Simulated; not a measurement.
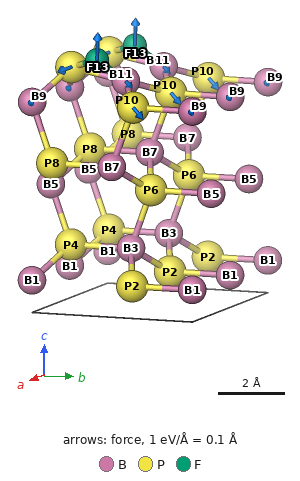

Starting geometry of a slab of composition B6P6F (cut from the P6_3mc phase) with the computed forces as blue arrows. Style: ball-and-stick. Shown: the 2 × 1 repeat of the cell, outlined in the plane, without the vacuum, slightly off an axis.

Case: F put at a hollow B-B-P site. The slab is the (1 0 0) face of BP with F on it. 6 atoms are held fixed.

All numbers below come from an electronic-structure code, DFT PBEsol, scalar-relativistic, plane waves, PAW. Settings: plane-wave cutoff 420 eV; k-point mesh 8 × 5 × 1; occupations gaussian; smearing width 0.05 eV; collinear spin; dipole correction; atoms relaxed in a fixed cell; force threshold 0.03 eV/Å; at most 70 steps.

Q: Is this structure relaxed? If not, where do the atoms go?

A: It isn't relaxed: the largest force vector, on the F atom, is 9.94 eV/Å. The final displacements have little in common with the starting forces (cosine between the two patterns 0.24). After 13 geometry steps the energy has fallen by 6.434 eV per cell of the calculation. The largest force component left free by the constraints goes from 9.3 to 0.02 eV/Å. The F atom moves most: 1.91 Å at 61° to the normal (+c side). By element the largest moves are F 1.91 Å, B 0.50 Å, P 0.10 Å. The cell stays as it was. Some distances before and after: F–P 1.705 → 2.874 Å, F–P 1.993 → 2.788 Å, B–P 1.825 → 1.978 Å, B–P 1.889 → 1.986 Å. Bond angles that change, for instance: P–B–F 61.9° → 117.2°, P–B–F 163.6° → 111.0°, P–B–F 72.5° → 111.0°. The program noted that the starting moments weren't kept. The run may lie on a higher electronic state than the lowest, so the end point isn't shown to be the ground-state structure. The run took 26 min on 1 thread of Intel(R) Xeon(R) Platinum 8488C (Sapphire Rapids), on a shared host, peak memory 0.98 GiB.

Limits of the set-up: the periodic images lie only 3.2 Å apart, so the values are limited by the cell's size.
